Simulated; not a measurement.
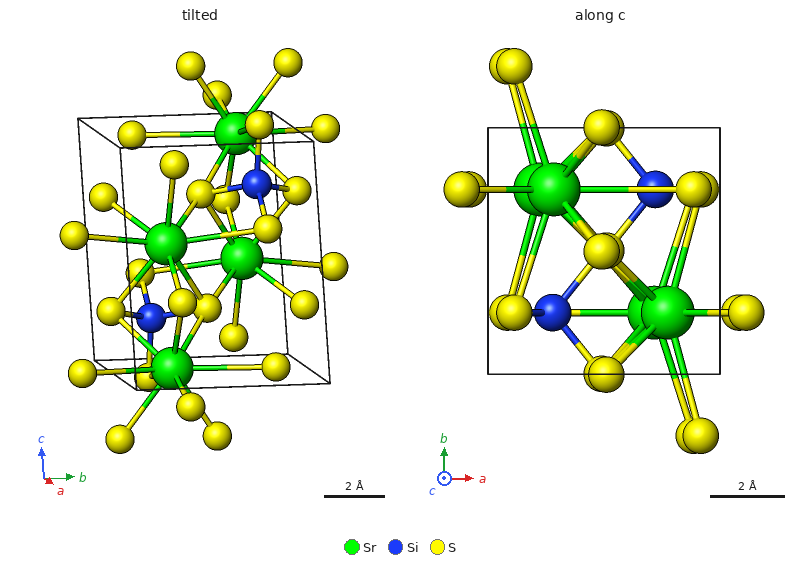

Drawn in the ball-and-stick manner and seen slightly off an axis and along the c axis. Thin lines show the simulation cell, with boundary atoms drawn in all their periodic places. Some neighbours outside the box are added.

The calculation's input:
```yaml
crystal:
  lattice:
    - [6.6022011859, 0.0, -0.0018006193]
    - [0.0, 6.6593479523, 0.0]
    - [-2.5823352971, 0.0, 7.8451161583]
  atoms:
    - { symbol: Sr, position: [0.2838337746, 0.75, 0.9517621607] }
    - { symbol: Sr, position: [0.7161662254, 0.25, 0.0482378393] }
    - { symbol: Sr, position: [0.2250788833, 0.75, 0.4294139456] }
    - { symbol: Sr, position: [0.7749211167, 0.25, 0.5705860544] }
    - { symbol: Si, position: [0.72115011, 0.75, 0.7967503038] }
    - { symbol: Si, position: [0.27884989, 0.25, 0.2032496962] }
    - { symbol: S, position: [0.8865334535, 0.75, 0.0618918785] }
    - { symbol: S, position: [0.1134665465, 0.25, 0.9381081215] }
    - { symbol: S, position: [0.9172440433, 0.75, 0.6355429601] }
    - { symbol: S, position: [0.0827559567, 0.25, 0.3644570399] }
    - { symbol: S, position: [0.5101120117, 0.5016423469, 0.7371061559] }
    - { symbol: S, position: [0.4898879883, 0.0016423469, 0.2628938441] }
    - { symbol: S, position: [0.4898879883, 0.4983576531, 0.2628938441] }
    - { symbol: S, position: [0.5101120117, 0.9983576531, 0.7371061559] }
kpoints:
  mp_grid: { grid: [2, 2, 2] }
  band_path:
    path:
      - [0.0, 0.0, 0.0]
      - [0.0, 0.5, 0.0]
      - [0.0, 0.5, 0.5]
      - [0.0, 0.0, 0.5]
      - [-0.5, 0.0, 0.5]
      - [-0.5, 0.5, 0.5]
      - [-0.5, 0.5, 0.0]
      - [-0.5, 0.0, 0.0]
    npoints: 1
hamiltonian:
  xc: pbe0
scf:
  occupations: { method: fixed }
  n_extra_bands: 7
output:
  forces: true
  stress: true
  eigenvalues: true
  write_density: true
  write_potential: true
  elf: true
  volumetric_format: npy
```

Level of theory and settings: DFT, PBE0, plane waves, PAW, 420 eV cutoff, a 2×2×2 sampling of the Brillouin zone, no spin polarisation.

Q: Metal or not?

A: An insulator at this level, with a gap of 4.69 eV, indirect; the smallest direct gap is 4.90 eV.

Q: Would the cell expand or shrink if it could?

A: The computed pressure is -0.1 GPa, close to zero.

The model was built from a structure listed in the Materials Project. Earlier steps of the study may have refined or changed the cell and positions. A calculation with the program used it as input.

Run time: the PBE0 single point behind this (14 atoms in its input) needed 42 s (wall time) on one NVIDIA H100 GPU, with 2 threads of AMD EPYC 7R13 (Zen 3). The host was shared with other jobs. The program was a development build.
